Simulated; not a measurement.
# Si (P6/mmm): reference runs

How does Si come out in PBEsol? The cell is run as given and disturbed.

Program: an electronic-structure code. These are calculated values, not measurements. Logs are shortened: lines on timing, memory, paths and dates and some standing lists are left out, and cuts for length are marked.

### Step 1. Starting point

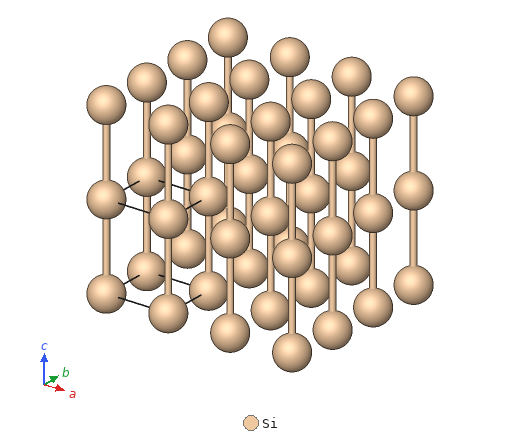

The structure, seen slightly off an axis (silicon light orange).

This isn't the form of Si at room conditions, which is diamond.

### Step 2. Single point, PBEsol

Input file input.yaml:

```yaml
crystal:
  lattice:
    - [2.6205428149, 0.0, 0.0]
    - [-1.3102714075, 2.2694566494, 0.0]
    - [0.0, 0.0, 2.46635439]
  atoms:
    - { symbol: Si, position: [0.0, 0.0, 0.0] }
kpoints:
  mp_grid: { grid: [12, 12, 11] }
scf:
  occupations: { method: fermi_dirac, width: 0.05 }
hamiltonian:
  xc: pbesol
  pseudopotentials: { kind: all_electron, lapw: { basis_error: 0.001 } }
output:
  forces: true
  stress: true
  eigenvalues: true
  populations: true
```

Potentials or basis: all-electron LAPW, scalar-relativistic.

Launch:

```bash
$ dft run input.yaml --threads 1 --pin off --max-ram 3072MiB --backend cpu --events-out ev --progress --plain --runs-dir out
```

The log of the run:

```text
Warning: RAYON_NUM_THREADS=1 ignored (pool sized by the plan → 1); use --threads N
Si: projections on atomic orbitals take those of the free atom 1s2 2s2 2p6 3s2 3p2, of charge +0.00 (hamiltonian.pseudopotentials.projection_atoms)
LAPW: plane waves up to 7.043 Å⁻¹, error target 1.0e-3 eV per atom; small_component_spin mean_spin; Si in spheres of 1.233 Å, 12 of its electrons in bands, Dirac shells [] (how accurate: hamiltonian.pseudopotentials.lapw.basis_error, Limitations)
Engine: dft, aarch64-unknown-linux-gnu
Pseudopotentials: kind: all_electron
Pseudopotential: Si, LAPW, valence charge 12, lapw/all_electron/scalar/gaussian/Si, Koelling and Harmon's equation, gaussian nucleus
Functional definition: PBEsol
  exchange = pbesol_x
  correlation = pbesol_c
Crystal: 1 atoms, lattice volume = 14.668 Å³
Basis set: ecut = 188.98913089132486 eV, 83 PW (Γ), exchange–correlation at level 2
Bands: 10, of which v1, the nominal top of the filled ones, is band 6 counted from 1 (5 counted from 0)
Symmetry: 24 space group operations
Space group: P6/mmm (ITA 191), of the structure as read, at distance tolerance 2.4e-5 Å
k-points: 114 of 1584
Non-local potential: Si, projectors of the file, none
Initial density: superposition of atomic densities (chi_scale 0.1, normalization cell)
Initial wavefunctions: plane waves of lowest kinetic energy (no species holds an atomic orbital)
Functional: x = pbesol(κ = 0.804, μ = 0.12345679012345678), c = pbesol(β = 0.046)
iter 1 solved again at ethr=2.62e-4 eV; its pass at ethr=1.00e-1 eV (dr2=3.14e-2 eV) is discarded
SCF iter   1: F=—  HF=-7877.783461 eV  |F-HF|=—  |Δ(HF+E_count)|=         —  Δρ=2.02e-2  dr2=3.13e-2  ethr=2.62e-4  ⟨swp⟩=3.0  Hψ=8569  notcnv=0
preconditioner: auto → none  [metal: Δε(μ)=0.101 eV  Ē_g=13.910 eV  σ=0.050 eV  W_gap=0.40  n_scr=2 (ndim 8)  ℏωp=19.4 eV  f_vac=0.000  D(μ)=0.40/eV (n_scr^D=0)  sad-step TF]
SCF iter   2: F=—  HF=-7877.774004 eV  |F-HF|=—  |Δ(HF+E_count)|=   9.46e-3  Δρ=1.28e-2  dr2=1.38e-2  ethr=2.61e-4  ⟨swp⟩=2.0  Hψ=3157  notcnv=0
iter 3 solved again at ethr=9.24e-7 eV; its pass at ethr=1.15e-4 eV (dr2=1.11e-4 eV) is discarded
SCF iter   3: F=—  HF=-7877.771602 eV  |F-HF|=—  |Δ(HF+E_count)|=   2.40e-3  Δρ=1.14e-3  dr2=1.11e-4  ethr=9.24e-7  ⟨swp⟩=2.0  Hψ=5522  notcnv=0
SCF iter   4: F=—  HF=-7877.771582 eV  |F-HF|=—  |Δ(HF+E_count)|=         —  Δρ=1.47e-4  dr2=1.81e-6  ethr=9.22e-7  ⟨swp⟩=2.0  Hψ=3041  notcnv=0
the basis was enlarged: its passes take 116.9 KiB over the memory plan, 1 of 1 planned eigensolver slots
SCF iter   5: F=-7877.771581 eV  HF=-7877.771581 eV  |F-HF|=2.65e-10  |Δ(HF+E_count)|=   6.31e-7  Δρ=1.87e-5  dr2=3.54e-8  ethr=1.51e-8  ⟨swp⟩=2.0  Hψ=3041  notcnv=0
SCF 1 converged in 5 iterations: F = -7877.771581 eV  dr2 = 3.54e-8
SCF converged after 5 iterations
Free energy (F): -7877.771581 eV
Harris-Foulkes:  -7877.771581 eV  (|F-HF|=2.65e-10)
Internal energy: -7877.768425 eV  (E = F + TS)
E sigma→0 (E₀):  -7877.770003 eV
Entropy (-TS):   -0.003157 eV (-3.157 meV/atom)
Fermi energy:    11.841801 eV
--- Per-component energies (eV) ---
  E_band       = -689.642335
  E_kinetic    = 7898.050546
  E_xc         = -553.963234
  E_electrostatic = -15221.855737  (all electrons and nuclei)
  E_smearing   = -0.003157  (= −TS)
  E_closure    = 0.000000  (closes the sum)
  E_atoms      = -7872.210872  (free atoms, spherical and without spin; not in F)
  Σ components = -7877.771581   (vs F -7877.771581, Δ=0.00e0)
  Basis errors (estimates in eV, not in F): energy 4.4e-4 per atom: plane waves 3.9e-4 (2.1e-4 summed), levels above the bands 3.9e-109, relativity 3.0e-9, radial functions 4.2e-5, core shells 7.3e-12; eigenvalues (radial functions only) 7.3e-6; not estimated: angular momenta, meshes, grids; target (lapw.basis_error) 1.0e-3; muffin-tin radii Si 1.233 Å
--- Forces (eV/Å), atoms counted from 1 ---
  atom   1  Si    -0.00000000     0.00000000     0.00000000
  max |Σ_I F_I| component: 6.57e-32 eV/Å
--- Stress (GPa, compression-positive) ---
       -0.923641      -0.000000       0.000000
       -0.000000      -0.923641       0.000000
        0.000000       0.000000       3.508136
  P = ⅓ Tr σ = 0.5536 GPa (5.536 kbar)
--- Band table (eV; the first three rows and the last of 114) ---
  k-point 0: bands = ["-122.1271", "-78.4217", "-78.4217", "-78.3680", "-2.2673", "19.4006", "19.8585", "22.2278", "22.2278", "24.1196"]
  k-point 1: bands = ["-122.1269", "-78.4216", "-78.4216", "-78.3693", "-2.0737", "16.2520", "22.3787", "22.3787", "22.9203", "24.2745"]
  k-point 2: bands = ["-122.1265", "-78.4213", "-78.4213", "-78.3729", "-1.4956", "13.0095", "22.8295", "22.8295", "24.7237", "24.7237"]
  k-point 113: bands = ["-122.1235", "-78.4284", "-78.4284", "-78.3831", "10.4994", "10.9046", "10.9046", "13.3600", "15.9059", "15.9059"]
--- Löwdin populations: 1 site ---
  site symbol       q [e]
     0     Si     13.9382
  spilling = 0.004415 (of n_electrons = 14.000000)
```

populations.tsv:

```text
# site	symbol	l	j	q
# orbitals = lowdin
# n_electrons = 14.000000
# spilling = 0.004415
# projection_atom_Si: 1s2 2s2 2p6 3s2 3p2
0	Si	0_1S	-	1.999858
0	Si	0_2S	-	1.989127
0	Si	0_3S	-	1.300181
0	Si	1_2P	-	5.997025
0	Si	1_3P	-	2.651996
```

Wall time 2.7 s (1 thread of Arm Neoverse V2, shared host); peak memory 0.2 GiB.

Results:

```
Free energy            : -7877.7716 eV
Pressure               : 0.6 GPa
Band gap on the k mesh : none (metal or under the smearing width)
```

Levels at points of the mesh, in eV from the Fermi level:
```
            k point  band 5  band 6  band 7  band 8  band 9  band 10
 (0.00, 0.00, 0.00)  -14.11    7.56    8.02   10.39   10.39    12.28
(0.00, -0.50, 0.00)   -7.59   -6.80    5.17    6.55   12.90    15.14
```

### Step 3. Single point, PBEsol (cell strained at random at fixed volume)

Edit input.yaml of step 2 so:

```diff
@@ -2,7 +2,7 @@
   lattice:
-    - [2.6205428149, 0.0, 0.0]
-    - [-1.3102714075, 2.2694566494, 0.0]
-    - [0.0, 0.0, 2.46635439]
+    - [2.604491, 0.005171, -0.011458]
+    - [-1.297768, 2.258276, -0.008721]
+    - [-0.010784, -0.015704, 2.491146]
   atoms:
-    - { symbol: Si, position: [0.0, 0.0, 0.0] }
+    - { symbol: Si, position: [-0.012097, -0.012787, -0.015678] }
 kpoints:
```

Potentials or basis: all-electron LAPW, scalar-relativistic.

Launch:

```bash
$ dft run input.yaml --threads 1 --pin off --max-ram 3072MiB --backend cpu --events-out ev --progress --plain --runs-dir out
```

The log of the run:

```text
Warning: RAYON_NUM_THREADS=1 ignored (pool sized by the plan → 1); use --threads N
Si: projections on atomic orbitals take those of the free atom 1s2 2s2 2p6 3s2 3p2, of charge +0.00 (hamiltonian.pseudopotentials.projection_atoms)
LAPW: plane waves up to 6.932 Å⁻¹, error target 1.0e-3 eV per atom; small_component_spin mean_spin; Si in spheres of 1.246 Å, 12 of its electrons in bands, Dirac shells [] (how accurate: hamiltonian.pseudopotentials.lapw.basis_error, Limitations)
[... 6 set-up lines as earlier in the session ...]
Crystal: 1 atoms, lattice volume = 14.668 Å³
Basis set: ecut = 183.0590368914999 eV, 73 PW (Γ), exchange–correlation at level 2
Bands: 10, of which v1, the nominal top of the filled ones, is band 6 counted from 1 (5 counted from 0)
Symmetry: 2 space group operations
Space group: P-1 (ITA 2), of the structure as read, at distance tolerance 2.4e-5 Å
k-points: 794 of 1584
[... 4 set-up lines as earlier in the session ...]
iter 1 solved again at ethr=2.29e-4 eV; its pass at ethr=1.00e-1 eV (dr2=2.75e-2 eV) is discarded
SCF iter   1: F=—  HF=-7877.782838 eV  |F-HF|=—  |Δ(HF+E_count)|=         —  Δρ=1.91e-2  dr2=2.75e-2  ethr=2.29e-4  ⟨swp⟩=3.0  Hψ=59455  notcnv=0
preconditioner: auto → none  [metal: Δε(μ)=0.007 eV  Ē_g=13.899 eV  σ=0.050 eV  W_gap=0.04  n_scr=2 (ndim 8)  ℏωp=19.4 eV  f_vac=0.000  D(μ)=0.28/eV (n_scr^D=0)  sad-step TF]
SCF iter   2: F=—  HF=-7877.773986 eV  |F-HF|=—  |Δ(HF+E_count)|=   8.85e-3  Δρ=1.22e-2  dr2=1.25e-2  ethr=2.29e-4  ⟨swp⟩=2.0  Hψ=21969  notcnv=0
iter 3 solved again at ethr=9.74e-7 eV; its pass at ethr=1.04e-4 eV (dr2=1.17e-4 eV) is discarded
SCF iter   3: F=—  HF=-7877.772018 eV  |F-HF|=—  |Δ(HF+E_count)|=   1.97e-3  Δρ=1.16e-3  dr2=1.17e-4  ethr=9.74e-7  ⟨swp⟩=2.0  Hψ=37867  notcnv=0
SCF iter   4: F=—  HF=-7877.771992 eV  |F-HF|=—  |Δ(HF+E_count)|=         —  Δρ=1.23e-4  dr2=1.26e-6  ethr=9.73e-7  ⟨swp⟩=2.0  Hψ=21618  notcnv=0
the basis was enlarged: its passes take 46.8 KiB over the memory plan, 1 of 1 planned eigensolver slots
SCF iter   5: F=-7877.771992 eV  HF=-7877.771992 eV  |F-HF|=5.87e-9  |Δ(HF+E_count)|=   6.85e-7  Δρ=1.92e-5  dr2=3.56e-8  ethr=1.05e-8  ⟨swp⟩=2.0  Hψ=21617  notcnv=0
SCF 1 converged in 5 iterations: F = -7877.771992 eV  dr2 = 3.56e-8
SCF converged after 5 iterations
Free energy (F): -7877.771992 eV
Harris-Foulkes:  -7877.771992 eV  (|F-HF|=5.87e-9)
Internal energy: -7877.769618 eV  (E = F + TS)
E sigma→0 (E₀):  -7877.770805 eV
Entropy (-TS):   -0.002374 eV (-2.374 meV/atom)
Fermi energy:    11.839831 eV
--- Per-component energies (eV) ---
  E_band       = -689.714432
  E_kinetic    = 7898.016061
  E_xc         = -553.960226
  E_electrostatic = -15221.825453  (all electrons and nuclei)
  E_smearing   = -0.002374  (= −TS)
  E_closure    = 0.000000  (closes the sum)
  E_atoms      = -7872.210872  (free atoms, spherical and without spin; not in F)
  Σ components = -7877.771992   (vs F -7877.771992, Δ=0.00e0)
  Basis errors (estimates in eV, not in F): energy 4.3e-4 per atom: plane waves 4.0e-4 (2.2e-4 summed), levels above the bands 3.4e-111, relativity 2.4e-9, radial functions 3.6e-5, core shells 5.6e-12; eigenvalues (radial functions only) 8.5e-6; not estimated: angular momenta, meshes, grids; target (lapw.basis_error) 1.0e-3; muffin-tin radii Si 1.246 Å
--- Forces (eV/Å), atoms counted from 1 ---
  atom   1  Si     0.00000000     0.00000000     0.00000000
  max |Σ_I F_I| component: 0.00e0 eV/Å
--- Stress (GPa, compression-positive) ---
        1.060926      -0.441992       0.893907
       -0.441992       0.556791       1.316144
        0.893907       1.316144      -0.359223
  P = ⅓ Tr σ = 0.4195 GPa (4.195 kbar)
--- Band table (eV; the first three rows and the last of 794) ---
  k-point 0: bands = ["-122.1341", "-78.4278", "-78.4261", "-78.3794", "-2.2748", "19.2427", "19.4001", "22.4655", "22.5658", "24.1986"]
  k-point 1: bands = ["-122.1340", "-78.4278", "-78.4261", "-78.3806", "-2.0857", "15.9679", "22.5685", "22.6874", "22.7126", "24.3473"]
  k-point 2: bands = ["-122.1336", "-78.4275", "-78.4259", "-78.3837", "-1.5212", "12.7634", "23.0446", "23.1483", "24.7779", "24.9351"]
  k-point 793: bands = ["-122.1308", "-78.4371", "-78.4300", "-78.3926", "8.6214", "8.9910", "10.9146", "13.5727", "20.4299", "23.9047"]
--- Löwdin populations: 1 site ---
  site symbol       q [e]
     0     Si     13.9372
  spilling = 0.004486 (of n_electrons = 14.000000)
```

Run time: 17 s. Hardware: 1 thread of Arm Neoverse V2, shared host; peak memory 0.39 GiB.

What came out:

```
Free energy            : -7877.7720 eV
Pressure               : 0.4 GPa
Band gap on the k mesh : none (metal or under the smearing width)
```

Stress tensor (GPa, compression positive):
```
 1.06 -0.44  0.89
-0.44  0.56  1.32
 0.89  1.32 -0.36
```

Levels at points of the mesh, in eV from the Fermi level:
| k point | band 5 | band 6 | band 7 | band 8 | band 9 |
| --- | --- | --- | --- | --- | --- |
| (0.00, 0.00, 0.00) | -14.11 | 7.40 | 7.56 | 10.63 | 10.73 |
| (0.00, -0.50, 0.00) | -7.51 | -6.79 | 5.41 | 6.70 | 12.51 |
| (-0.50, 0.00, 0.00) | -7.50 | -6.79 | 5.41 | 6.70 | 12.50 |
| (-0.50, -0.50, 0.00) | -7.44 | -6.77 | 5.27 | 6.61 | 12.58 |
